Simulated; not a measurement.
# Single-point calculation of Si

- system: Si (8 atoms in the cell)
- method: DFT PBE, scalar-relativistic, plane waves, PAW, PAW set soft_1, no spin polarisation

The structure derives from a Materials Project entry. Figures and captions count atoms from 1; the log counts them from 0 in places.

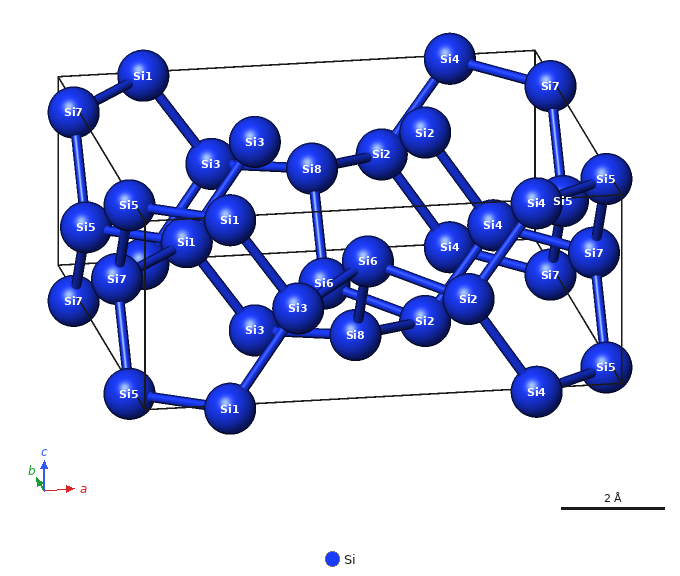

The structure as given in the input (ball-and-stick view of the cell 2 times as large as that of the calculation, set on its symmetry axes, seen at an oblique angle; atoms are numbered from 1 in the order of the input). An atom can appear more than once, as a periodic image.

Key numbers:

- outcome: converged
- space group (tolerance 0.01 Å): Amm2 (38)
- electrons treated: 32
- free energy: −5085.4417 eV
- Fermi energy: 5.746 eV
- gap on the k-point mesh: none (metallic)
- pressure: −0.43 GPa
- largest force (length of the vector): 0.604 eV/Å
- hardware: 2 threads of Arm Neoverse N1, 98 GiB of memory available, shared host
- wall time: 42 s (CPU time 83 s)
- peak memory: 0.56 GiB

The input:
```yaml
crystal:
  lattice:
    - [0.0, 0.0, 3.8608359371]
    - [3.3455832253, -3.3455832253, -1.9304179686]
    - [6.6911664507, 6.6911664507, 0.0]
  atoms:
    - { symbol: Si, position: [-0.0195513131, 0.0, 0.1786105076] }
    - { symbol: Si, position: [0.4925105371, 0.0, 0.6786105076] }
    - { symbol: Si, position: [0.4925105371, 0.0, 0.3213894924] }
    - { symbol: Si, position: [-0.0195513131, 0.0, 0.8213894924] }
    - { symbol: Si, position: [0.7687066011, 0.6427789847, 0.0] }
    - { symbol: Si, position: [0.4011131597, 0.6427789847, 0.5] }
    - { symbol: Si, position: [0.1259276164, 0.3572210153, 0.0] }
    - { symbol: Si, position: [0.758334175, 0.3572210153, 0.5] }
basis:
  ecutwfc: 420
kpoints:
  mp_grid: { grid: [10, 10, 4] }
hamiltonian:
  xc: pbe
  pseudopotentials: { kind: paw, paw: { folder: soft_1 } }
scf:
  occupations: { method: gaussian, width: 0.05 }
output:
  forces: true
  stress: true
  eigenvalues: true
  write_density: true
  write_potential: true
  elf: true
  volumetric_format: npy
```

Launch command:
```bash
dft run input.yaml --threads 2 --pin off --max-ram 4096MiB --backend cpu --events-out ev --progress --plain --runs-dir out
```

The program's output:
```
Engine: dft, aarch64-unknown-linux-gnu
Pseudopotentials: kind: paw
Pseudopotential: Si, paw, valence charge 4, recommended cutoff 420 eV (normal), [file]
Functional definition: PBE
  parameter kappa = 0.804
  parameter beta = 0.06672455060314922
  exchange = pbe_x(kappa = kappa, mu = beta*pi^2/3)
  correlation = pbe_c(beta = beta)
Crystal: 8 atoms, lattice volume = 172.856 Å³
Basis set: ecut = 420 eV, 3399 PW (Γ), exchange–correlation on 54×72×128 points (8 copies of the dense FFT grid, shifted against one another)
Bands: 24, of which v1, the nominal top of the filled ones, is band 16 counted from 1 (15 counted from 0)
Symmetry: 4 space group operations
Space group: Amm2 (ITA 38), of the structure as read, at distance tolerance 5.6e-5 Å
k-points: 93 of 400 (time reversal used)
Non-local potential: Si, projectors of the file, l = 0: 2, l = 1: 2, l = 2: 1
PAW form: soft (Blöchl's): semilocal exchange-correlation on the pseudo side does not see the compensation charge
PAW one-centre angular grid: Si, 110 points (default); XC on 64 Gauss nodes
Initial density: superposition of atomic densities (chi_scale 0.1, normalization cell)
Initial wavefunctions: pseudopotential atomic-orbital guess
Functional: x = pbe(κ = 0.804, μ = 0.2195149727645171), c = pbe(β = 0.06672455060314922)
SCF iter   1: F=—  HF=-5086.263523 eV  |F-HF|=—  |Δ(HF+E_count)|=         —  Δρ=4.37e-2  dr2=3.35e0  ethr=3.10e-3  ⟨swp⟩=8.6  Hψ=15077  notcnv=0  defer=1
preconditioner: auto → Resta (q_TF=auto, 2.060 Å⁻¹)  ε∞=5.2  [insulator: Δε(μ)=0.320 eV  Ē_g=7.783 eV  σ=0.050 eV  W_gap=1.00  n_scr=28 (ndim 8)  ℏωp=16.0 eV  f_vac=0.000  D(μ)=0.00/eV (n_scr^D=0)  ε∞_Penn≈5.2]
SCF iter   2: F=—  HF=-5085.697702 eV  |F-HF|=—  |Δ(HF+E_count)|=   5.66e-1  Δρ=2.51e-2  dr2=1.16e0  ethr=3.10e-3  ⟨swp⟩=1.5  Hψ=3078  notcnv=0  defer=62
SCF iter   3: F=—  HF=-5085.427601 eV  |F-HF|=—  |Δ(HF+E_count)|=   2.70e-1  Δρ=2.56e-3  dr2=1.43e-2  ethr=3.10e-3  ⟨swp⟩=3.0  Hψ=3952  notcnv=0  defer=62
SCF iter   4: F=—  HF=-5085.440659 eV  |F-HF|=—  |Δ(HF+E_count)|=   1.31e-2  Δρ=5.50e-4  dr2=1.45e-3  ethr=4.47e-5  ⟨swp⟩=2.4  Hψ=3971  notcnv=0  defer=237
SCF iter   5: F=—  HF=-5085.441509 eV  |F-HF|=—  |Δ(HF+E_count)|=   8.49e-4  Δρ=1.63e-4  dr2=1.22e-4  ethr=4.52e-6  ⟨swp⟩=2.5  Hψ=3329  notcnv=0  defer=237
SCF iter   6: F=—  HF=-5085.441637 eV  |F-HF|=—  |Δ(HF+E_count)|=   1.29e-4  Δρ=6.13e-5  dr2=2.02e-5  ethr=3.82e-7  ⟨swp⟩=2.0  Hψ=3396  notcnv=0  defer=237
SCF iter   7: F=—  HF=-5085.441681 eV  |F-HF|=—  |Δ(HF+E_count)|=   4.39e-5  Δρ=1.50e-5  dr2=6.31e-7  ethr=6.32e-8  ⟨swp⟩=2.2  Hψ=3153  notcnv=0  defer=237
SCF iter   8: F=-5085.441683 eV  HF=-5085.441683 eV  |F-HF|=3.22e-8  |Δ(HF+E_count)|=   1.56e-6  Δρ=3.45e-6  dr2=4.22e-8  ethr=3.13e-10  ⟨swp⟩=18.0  Hψ=20335  notcnv=0
SCF 1 converged in 8 iterations: F = -5085.441683 eV  dr2 = 4.22e-8
  greatest PAW one-centre occupation: 0.628 electrons in one spin orbital (limit 2), on the Si atom at site 7 (counted from 0), in its partial waves of l = 0
```

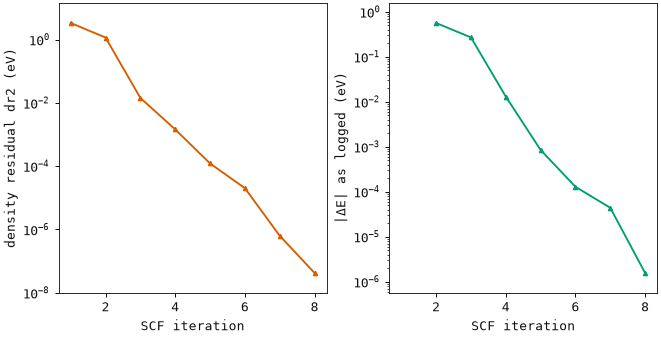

Convergence of the self-consistent field: density residual dr2 and size of the energy change against the SCF iteration. The residual falls at every step.

```
SCF converged after 8 iterations
Free energy (F): -5085.441683 eV
Harris-Foulkes:  -5085.441683 eV  (|F-HF|=3.22e-8)
Internal energy: -5085.441413 eV  (E = F + TS)
E sigma→0 (E₀):  -5085.441548 eV
Entropy (-TS):   -0.000270 eV (-0.034 meV/atom)
Fermi energy:    5.745725 eV
--- Per-component energies (eV) ---
  E_band       = 16.378035
  E_kinetic    = 321.041926
  E_local      = -254.696225  (includes V_loc(G=0)·N_el)
  E_nonlocal   = 181.175297
  E_hartree    = 79.937409
  E_xc         = -449.289839
  E_vxc        = -378.775615  (∫ρ·V_xc dr)
  E_paw        = -4091.986416  (= ΣΔE_a)
  E_vpaw       = -12.242291  (= ΣTr[D̂ρ^β])
  E_aug_tail   = 0.000304  (compensation charges beyond the density's cutoff)
  E_ewald      = -871.623869
  E_smearing   = -0.000270  (= −TS)
  E_closure    = 0.000000  (closes the sum)
  Σ components = -5085.441683   (vs F -5085.441683, Δ=0.00e0)
--- Forces (eV/Å), atoms counted from 1 ---
  atom   1  Si    -0.05760707    -0.05760707     0.16135658
  atom   2  Si    -0.15814268    -0.15814268     0.10489547
  atom   3  Si     0.15814268     0.15814268     0.10489547
  atom   4  Si     0.05760707     0.05760707     0.16135658
  atom   5  Si     0.02069887    -0.02069887     0.30025252
  atom   6  Si     0.14813971    -0.14813971    -0.56650247
  atom   7  Si    -0.02069887     0.02069887     0.30025252
  atom   8  Si    -0.14813971     0.14813971    -0.56650247
  max |Σ_I F_I| component: 4.20e-6 eV/Å
--- Stress (GPa, compression-positive) ---
       -0.471845       0.138076       0.000000
        0.138076      -0.471845      -0.000000
        0.000000      -0.000000      -0.360130
  P = ⅓ Tr σ = -0.4346 GPa (-4.346 kbar)
--- Band table (eV; the first three rows and the last of 93) ---
  k-point 0: bands = ["-6.2714", "-5.2736", "-4.3740", "-2.1488", "0.1494", "0.1606", "0.3897", "0.7678", "1.9954", "2.8932", "3.7186", "3.7956", "4.0758", "4.1731", "4.2295", "5.1932", "6.7524", "7.1635", "7.1705", "7.6142", "7.6239", "7.6587", "7.9264", "7.9619"]
  k-point 1: bands = ["-6.1867", "-5.5603", "-3.9535", "-2.4831", "0.1784", "0.2154", "0.3463", "0.6408", "2.4095", "3.1700", "3.7002", "3.7792", "4.0864", "4.1446", "4.1608", "4.6815", "6.7222", "6.7991", "7.1876", "7.6178", "7.6865", "7.7903", "7.8126", "8.0276"]
  k-point 2: bands = ["-5.9465", "-5.9309", "-3.2115", "-3.1989", "0.2479", "0.2563", "0.3768", "0.4252", "3.2061", "3.2129", "3.8063", "3.8711", "3.9420", "3.9524", "4.1237", "4.1422", "6.4518", "6.4526", "7.3904", "7.5356", "7.6824", "7.7400", "8.1901", "8.3479"]
  k-point 92: bands = ["-4.3453", "-4.2939", "-2.2536", "-2.2421", "-2.0203", "-2.0174", "-0.5478", "-0.5061", "1.3034", "1.3241", "2.9696", "2.9906", "3.2249", "3.2793", "3.6406", "3.6512", "6.9113", "6.9686", "7.6008", "7.6342", "8.2042", "8.2468", "9.1933", "9.2027"]
```

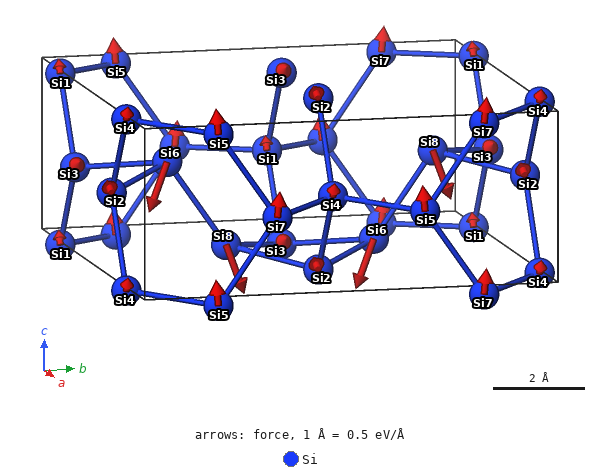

Forces on the atoms as red arrows (ball-and-stick view of the cell 2 times as large as that of the calculation, set on its symmetry axes, seen slightly off an axis; atoms are numbered from 1 in the order of the input). The largest act on Si6, Si8 (0.60 eV/Å); Si5, Si7 (0.30 eV/Å); Si2, Si3 (0.25 eV/Å). The geometry is not a stationary point of this energy.

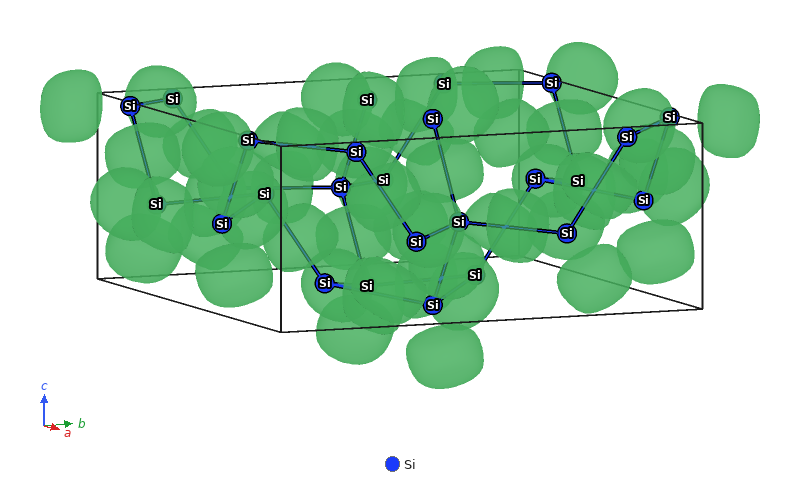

Isosurface of the electron localisation function at 0.75 (green), seen slightly off an axis. Core shells and regions of very low density are left out. Sticks mark near contacts. The outline is the cell set on symmetry axes. Values along some short contacts: In a PAW calculation such maps are meaningful between the atoms, not at the nuclei.

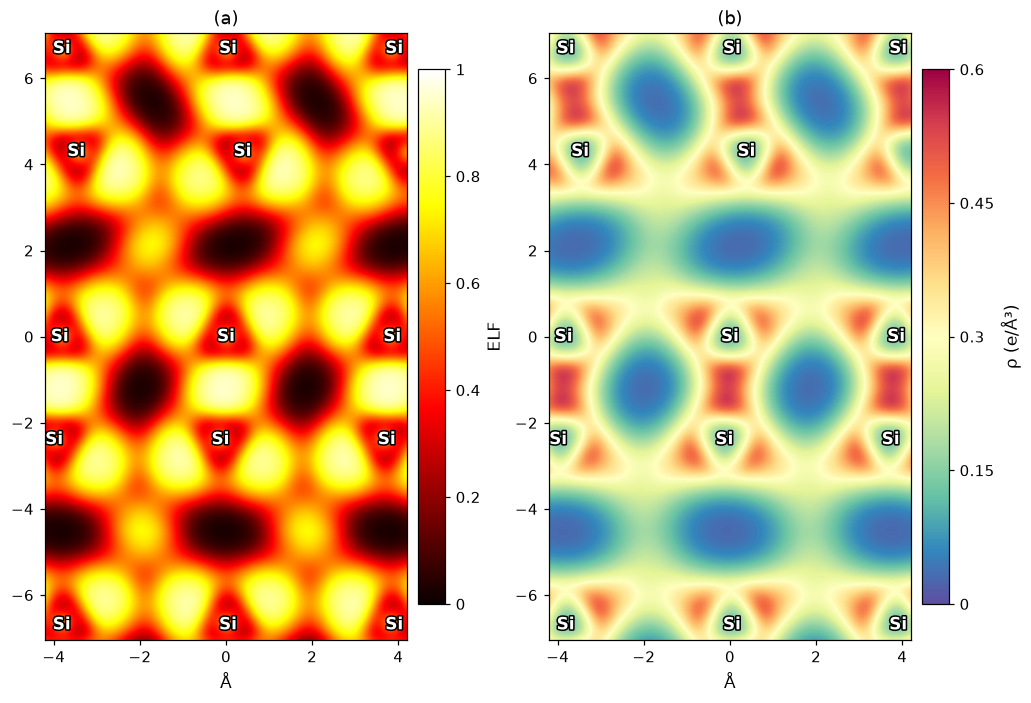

(a) electron localisation function; (b) valence pseudo-density on the (110) plane of the conventional cell. Away from the nuclei the density in this plane falls to 0.03 e/Å³ at its lowest.
